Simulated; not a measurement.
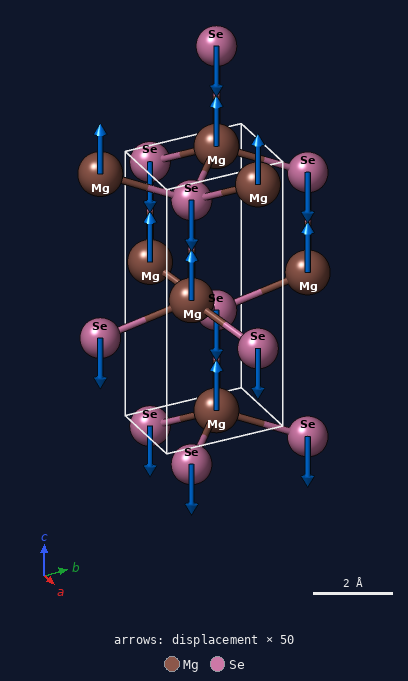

This is a relaxation of a crystal of MgSe (set up in P6_3mc). The starting structure is drawn; blue arrows show the displacements (the part carried along by the change of the cell is left out), 50 times their true length.

A ball-and-stick model of the cell of the calculation, seen slightly off an axis.

Case: biaxial strain in the a-b plane of -2.0 %; c and atoms relaxed.

All numbers below come from an electronic-structure code, DFT PBE, scalar-relativistic, plane waves, PAW.

Input
```yaml
crystal:
  lattice:
    - [4.1705371965, 0.0, 0.0]
    - [-2.0852685982, 3.6117911596, 0.0]
    - [0.0, 0.0, 6.9472582908]
  atoms:
    - { symbol: Mg, position: [0.6666666667, 0.3333333333, 0.4981002212] }
    - { symbol: Mg, position: [0.3333333333, 0.6666666667, 0.9981002212] }
    - { symbol: Se, position: [0.6666666667, 0.3333333333, 0.8768997788] }
    - { symbol: Se, position: [0.3333333333, 0.6666666667, 0.3768997788] }
basis:
  ecutwfc: 420
kpoints:
  mp_grid: { grid: [6, 6, 4] }
hamiltonian:
  xc: pbe
scf:
  occupations: { method: gaussian, width: 0.02 }
output:
  forces: true
  stress: true
  eigenvalues: true
relax:
  adjacent_minimum: "off"
  f_tol: 0.008
  max_steps: 40
  cell: { stress_tol: 0.015, fix: [a, b, gamma] }
```

Launched with:
```bash
dft run input.yaml --threads 1 --pin off --max-ram 2560MiB --backend cpu --events-out ev --progress --plain --runs-dir out
```

### What did the optimiser do to the structure, and how much energy did it gain?

The largest moves relative to the cell, 0.027 Å, are those of Mg1, Mg2, Se3 and Se4. Mg1 goes along +c. By element the largest moves are Mg 0.027 Å, Se 0.027 Å. Cell: a = b unchanged at 4.171 Å, c 6.947 → 6.990 Å (+0.6 %). Volume +0.6 %. Near-neighbour distances that change, for instance: Mg1–Se3 2.632 → 2.593 Å, Mg1–Se4 2.551 → 2.571 Å. The space group stays P6_3mc (No. 186). Over 2 accepted moves (3 points after the start) the energy falls by 10.3 meV per cell of the calculation. Largest force component: 0.2 eV/Å at the start, 0.005 eV/Å at the end. The pressure goes from 1.48 to 1.09 GPa. The SCF was repeated once at an unchanged geometry on a basis and grid sized afresh for the cell, which shifted the energy by less than 0.05 meV per cell of the calculation at most. Cost: 24 s on 1 thread of Arm Neoverse V2 (shared host), peak memory 0.35 GiB.
